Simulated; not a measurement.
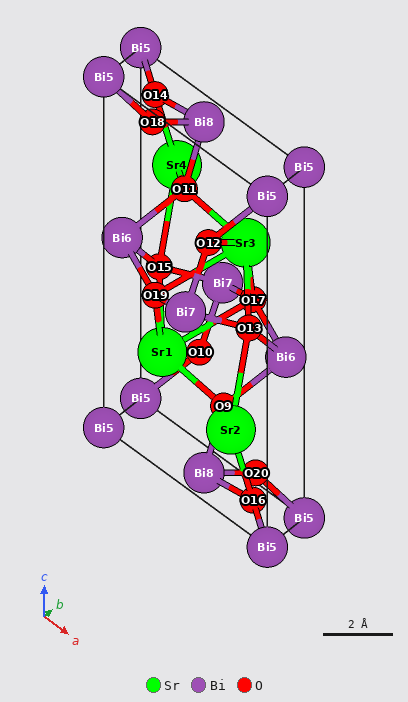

**Figure 1.** The structure as given in the input (ball-and-stick view of the cell of the calculation, set on other vectors, seen slightly off an axis; atoms are numbered from 1 in the order of the input). An atom can appear more than once, as a periodic image.

# Band-structure calculation of SrBiO3 (part 1 of 2)

The run: band-structure calculation of SrBiO3 (20 atoms in the cell). Method and program: DFT r2SCAN, scalar-relativistic, plane waves, PAW, no spin polarisation.

The structure derives from an entry of the Crystallography Open Database. Figures and captions count atoms from 1; the log counts them from 0 in places.

### The program's output
```
scf.n_extra_bands = 50 over 86 filled bands (N_el = 172.0): the run solves 136 bands
Engine: dft, x86_64-unknown-linux-gnu
Pseudopotentials: kind: paw
Pseudopotential: Sr, paw, valence charge 10, recommended cutoff 500 eV (meta_gga), Sr.paw
Pseudopotential: Bi, paw, valence charge 15, recommended cutoff 500 eV (meta_gga), Bi.paw
Pseudopotential: O, paw, valence charge 6, recommended cutoff 500 eV (meta_gga), O.paw
Functional definition: r2SCAN
  parameter k0 = 0.174
  parameter k1 = 0.065
  parameter a1 = 4.9479
  exchange = r2scan_x(k0 = k0, k1 = k1, a1 = a1)
  correlation = r2scan_c
Crystal: 20 atoms, lattice volume = 306.872 Å³
Basis set: ecut = 500 eV, 7805 PW (Γ), exchange–correlation on 180×180×320 points (64 copies of the dense FFT grid, shifted against one another)
Bands: 136, of which v1, the nominal top of the filled ones, is band 86 counted from 1 (85 counted from 0)
Symmetry: 4 space group operations
Space group: P21/c (ITA 14), of the structure as read, at distance tolerance 6.7e-5 Å
k-points: 72 of 192
Non-local potential: Sr, projectors of the file, l = 0: 3, l = 1: 2, l = 2: 2
Non-local potential: Bi, projectors of the file, l = 0: 2, l = 1: 2, l = 2: 2, l = 3: 2
Non-local potential: O, projectors of the file, l = 0: 2, l = 1: 2, l = 2: 1
PAW form: soft (Blöchl's): semilocal exchange-correlation on the pseudo side does not see the compensation charge
PAW frozen core: Sr, regenerated for the run's functional (the file was generated under x = pbe(κ = 0.804, μ = 0.2195149727645171), c = pbe(β = 0.06672455060314922))
PAW frozen core: Bi, regenerated for the run's functional (the file was generated under x = pbe(κ = 0.804, μ = 0.2195149727645171), c = pbe(β = 0.06672455060314922))
PAW frozen core: O, regenerated for the run's functional (the file was generated under x = pbe(κ = 0.804, μ = 0.2195149727645171), c = pbe(β = 0.06672455060314922))
PAW one-centre angular grid: Sr, 302 points (default); XC on 160 Gauss nodes
PAW one-centre angular grid: Bi, 590 points (default); XC on 160 Gauss nodes
PAW one-centre angular grid: O, 302 points (default); XC on 160 Gauss nodes
Initial density: superposition of atomic densities (neutral atoms: chi_scale 0, normalization atom), corrected by the library's trained network
Initial wavefunctions: pseudopotential atomic-orbital guess
Functional: x = r2scan, c = r2scan; τ floored in thin density (d = 2e-4 eV/Å³)
SCF iter   1: F=—  HF=-70695.922131 eV  |F-HF|=—  |Δ(HF+E_count)|=         —  Δρ=8.09e-3  dr2=2.07e-1  dr2_τ=6.37e-1  ethr=1.77e-3  ⟨swp⟩=7.2  Hψ=51094  notcnv=0  defer=1620
preconditioner: auto → Resta (q_TF=auto, 2.477 Å⁻¹)  ε∞=2.7  [insulator: Δε(μ)=0.619 eV  Ē_g=21.116 eV  σ=0.020 eV  W_gap=1.00  n_scr=90 (ndim 8)  ℏωp=27.1 eV  f_vac=0.011  D(μ)=0.00/eV (n_scr^D=0)  ε∞_Penn≈2.7]
SCF iter   2: F=—  HF=-70696.378483 eV  |F-HF|=—  |Δ(HF+E_count)|=   4.56e-1  Δρ=4.68e-3  dr2=2.91e-2  dr2_τ=7.07e-3  ethr=1.20e-4  ⟨swp⟩=2.6  Hψ=16378  notcnv=0  defer=3088
SCF iter   3: F=—  HF=-70696.379494 eV  |F-HF|=—  |Δ(HF+E_count)|=   1.01e-3  Δρ=1.63e-3  dr2=6.02e-3  dr2_τ=6.02e-4  ethr=1.69e-5  ⟨swp⟩=2.1  Hψ=7746  notcnv=0  defer=3088
SCF iter   4: F=—  HF=-70696.379485 eV  |F-HF|=—  |Δ(HF+E_count)|=   9.07e-6  Δρ=6.30e-4  dr2=1.06e-3  dr2_τ=1.52e-4  ethr=3.50e-6  ⟨swp⟩=2.0  Hψ=10463  notcnv=0  defer=3088
SCF iter   5: F=—  HF=-70696.379352 eV  |F-HF|=—  |Δ(HF+E_count)|=   1.33e-4  Δρ=1.96e-4  dr2=7.23e-5  dr2_τ=1.16e-5  ethr=6.17e-7  ⟨swp⟩=2.0  Hψ=9710  notcnv=0  defer=3088
SCF iter   6: F=—  HF=-70696.379451 eV  |F-HF|=—  |Δ(HF+E_count)|=   9.93e-5  Δρ=5.52e-5  dr2=7.97e-6  dr2_τ=7.43e-7  ethr=4.20e-8  ⟨swp⟩=2.1  Hψ=9632  notcnv=0  defer=3088
SCF iter   7: F=—  HF=-70696.379453 eV  |F-HF|=—  |Δ(HF+E_count)|=   2.33e-6  Δρ=9.47e-6  dr2=1.75e-7  dr2_τ=3.33e-8  ethr=4.63e-9  ⟨swp⟩=2.0  Hψ=11160  notcnv=0  defer=3088
SCF iter   8: F=—  HF=-70696.379453 eV  |F-HF|=—  |Δ(HF+E_count)|=   1.79e-7  Δρ=9.23e-6  dr2=2.49e-7  dr2_τ=2.81e-8  ethr=5.81e-11  ⟨swp⟩=17.8  Hψ=88377  notcnv=0
SCF iter   9: F=-70696.379453 eV  HF=-70696.379453 eV  |F-HF|=4.83e-9  |Δ(HF+E_count)|=   3.79e-8  Δρ=1.78e-6  dr2=9.84e-9  dr2_τ=2.28e-9  ethr=5.81e-11  ⟨swp⟩=7.9  Hψ=52584  notcnv=0
SCF 1 converged in 9 iterations: F = -70696.379453 eV  dr2 = 9.84e-9
  greatest PAW one-centre occupation: 0.993 electrons in one spin orbital (limit 2), on the Bi atom at site 7 (counted from 0), in its partial waves of l = 2
NSCF: frozen V_eff on 101 k-points
NSCF: frozen V_eff on 190 k-points
SCF converged after 9 iterations
Free energy (F): -70696.379453 eV
Harris-Foulkes:  -70696.379453 eV  (|F-HF|=4.83e-9)
Internal energy: -70696.379453 eV  (E = F + TS)
E sigma→0 (E₀):  -70696.379453 eV
Fermi energy:    9.739317 eV
--- Per-component energies (eV) ---
  E_band       = -680.506168
  E_kinetic    = 4304.200394
  E_local      = -12067.859296  (includes V_loc(G=0)·N_el)
  E_nonlocal   = 3655.027149
  E_hartree    = 3844.021609
  E_xc         = -2100.455560
  E_vxc        = -2607.052864  (∫ρ·V_xc dr)
  E_paw        = -55552.049213  (= ΣΔE_a)
  E_vpaw       = -1814.669434  (= ΣTr[D̂ρ^β])
  E_aug_tail   = 0.010581  (compensation charges beyond the density's cutoff)
  E_vtau       = 161.789980  (kinetic-family band-sum trace: ∫τ·v_τ [+ j·A + Jᵃ·Aᵃ] dr)
  E_ewald      = -12781.809870
  E_core_change = 2.534752  (= ΣΔE_core)
  E_smearing   = -0.000000  (= −TS)
  E_closure    = 0.000000  (closes the sum)
  Σ components = -70696.379453   (vs F -70696.379453, Δ=0.00e0)
--- Forces (eV/Å), atoms counted from 1 ---
  atom   1  Sr     0.00664439    -0.01062262    -0.00603971
  atom   2  Sr    -0.00664439    -0.01062262     0.00603971
  atom   3  Sr    -0.00664439     0.01062262     0.00603971
  atom   4  Sr     0.00664439     0.01062262    -0.00603971
  atom   5  Bi     0.00000000     0.00000000     0.00000000
  atom   6  Bi     0.00000000     0.00000000     0.00000000
  atom   7  Bi     0.00000000     0.00000000     0.00000000
  atom   8  Bi     0.00000000     0.00000000     0.00000000
  atom   9  O      0.08481618    -0.05869653     0.14772809
  atom  10  O     -0.08481618    -0.05869653    -0.14772809
  atom  11  O     -0.08481618     0.05869653    -0.14772809
  atom  12  O      0.08481618     0.05869653     0.14772809
  atom  13  O     -0.14056272     0.07435255     0.08751918
  atom  14  O      0.14056272     0.07435255    -0.08751918
  atom  15  O      0.14056272    -0.07435255    -0.08751918
  atom  16  O     -0.14056272    -0.07435255     0.08751918
  atom  17  O     -0.08607564    -0.14959212     0.08434629
  atom  18  O      0.08607564    -0.14959212    -0.08434629
  atom  19  O      0.08607564     0.14959212    -0.08434629
  atom  20  O     -0.08607564     0.14959212     0.08434629
  max |Σ_I F_I| component: 5.55e-17 eV/Å
--- Stress (GPa, compression-positive) ---
        0.929256       0.000000       0.028787
        0.000000       0.975247       0.000000
        0.028786       0.000000       0.776433
  P = ⅓ Tr σ = 0.8936 GPa (8.936 kbar)
--- Band table (eV; the first three rows and the last of 72) ---
  k-point 0: bands = ["-25.0426", "-25.0346", "-25.0223", "-25.0161", "-14.3464", "-14.3405", "-14.3201", "-14.2990", "-13.8482", "-13.8440", "-13.8398", "-13.8397", "-13.8234", "-13.8232", "-13.8205", "-13.7699", "-13.7683", "-13.7620", "-13.6977", "-13.6967", "-13.6961", "-13.6941", "-13.6795", "-13.6789", "-10.2949", "-10.0196", "-9.4549", "-9.4496", "-9.1488", "-9.0831", "-9.0328", "-8.9832", "-8.8479", "-8.3474", "-8.1014", "-7.9725", "-6.5246", "-6.5033", "-6.4998", "-6.4495", "-6.4428", "-6.4095", "-6.3626", "-6.1749", "-6.0579", "-6.0369", "-5.9660", "-5.9380", "-2.3051", "-0.9089", "0.6016", "2.4097", "3.5515", "3.7627", "3.8384", "3.9106", "3.9981", "4.2917", "5.6215", "5.8366", "5.9090", "6.2439", "6.3129", "6.3977", "6.5978", "6.6222", "6.9109", "7.0116", "7.0195", "7.0708", "7.0965", "7.1132", "7.1857", "7.2360", "7.2832", "7.3371", "7.3828", "7.4654", "7.4765", "7.5165", "7.5267", "7.5846", "7.6323", "7.6596", "8.4419", "9.2480", "11.3906", "12.5301", "13.2009", "13.2836", "13.3627", "13.6510", "14.1917", "14.3631", "15.1186", "15.7693", "15.7820", "16.4688", "16.5375", "16.5455", "16.6170", "16.7774", "16.8273", "16.8696", "17.1791", "17.2251", "17.3591", "17.5620", "17.6423", "17.6434", "17.8470", "17.9692", "18.2849", "18.3383", "18.4253", "18.5008", "18.6321", "19.0843", "19.1380", "19.1824", "19.5882", "19.8395", "19.9114", "20.1122", "20.5428", "20.6544", "20.8326", "21.4352", "22.1158", "22.2860", "22.4702", "22.4849", "22.9514", "23.2161", "23.4521", "23.5034"]
  k-point 1: bands = ["-25.0414", "-25.0358", "-25.0214", "-25.0170", "-14.3413", "-14.3398", "-14.3123", "-14.2935", "-13.8477", "-13.8438", "-13.8395", "-13.8390", "-13.8276", "-13.8235", "-13.8204", "-13.7849", "-13.7682", "-13.7669", "-13.6976", "-13.6969", "-13.6964", "-13.6955", "-13.6795", "-13.6792", "-10.2750", "-10.0956", "-9.4053", "-9.3791", "-9.1798", "-9.1447", "-9.0152", "-8.9892", "-8.7645", "-8.4150", "-8.0725", "-7.9826", "-6.5228", "-6.5096", "-6.5071", "-6.4652", "-6.4403", "-6.4142", "-6.3275", "-6.1923", "-6.0525", "-6.0440", "-5.9593", "-5.9409", "-2.1415", "-1.1714", "0.7393", "1.8523", "3.5916", "3.7643", "3.9228", "3.9816", "4.5412", "4.6189", "5.7118", "5.8196", "5.9827", "6.1377", "6.2948", "6.4005", "6.4606", "6.5795", "6.7072", "6.7939", "6.9816", "7.0695", "7.1384", "7.1557", "7.2175", "7.3138", "7.3326", "7.3464", "7.3742", "7.4317", "7.4506", "7.4632", "7.4744", "7.6205", "7.6488", "7.6599", "8.5078", "8.9413", "11.4001", "12.0738", "13.3092", "13.3159", "13.6017", "13.8889", "14.0786", "14.6736", "15.3469", "15.7266", "15.8582", "16.3809", "16.4498", "16.5480", "16.5521", "16.7133", "16.7522", "16.9095", "16.9855", "17.3530", "17.3885", "17.4490", "17.5803", "17.7512", "18.0681", "18.1334", "18.2235", "18.2278", "18.3868", "18.4474", "18.6062", "18.9249", "19.1484", "19.2983", "19.4070", "19.6484", "19.7138", "19.9090", "20.9359", "20.9479", "21.0657", "21.5162", "21.9825", "22.1689", "22.5453", "22.6798", "22.8200", "23.2672", "23.2918", "23.3951"]
```

The r2SCAN single point behind this (20 atoms in its input) needed 5.3 min on 8 threads of Intel Xeon at 2.5 GHz (Skylake/Cascade Lake), with a peak memory of 6.8 GiB. Command: `dft run input.yaml --threads 8 --pin off --max-ram 22528MiB --backend cpu --events-out ev --progress --plain --runs-dir out`. The host was shared, so the time is rough. The program was a development build.
